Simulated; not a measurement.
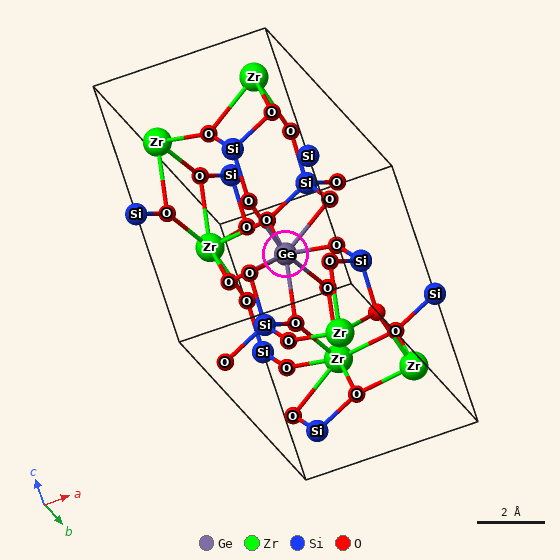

Crystal structure, ball-and-stick style, seen from a general direction. The parallelepiped is the supercell. The host is ZrSiO$_{4}$, in a cell of 36 sites, and the cell is neutral. A ring marks the defect's site.

**Which defect is modelled here, and what are its neighbours?**

Germanium on a zirconium site (a substitutional impurity). It is bonded to eight O at about 2.1 to 2.2 Å. Some metal-metal contacts may not be counted.

The atoms were relaxed in the host's cell with the program, DFT PBEsol, scalar-relativistic, plane waves, PAW.

Time and hardware: the PBEsol relaxation behind this took 17 s of wall time on 8 threads of Arm Neoverse V1. Shared machine; development build.
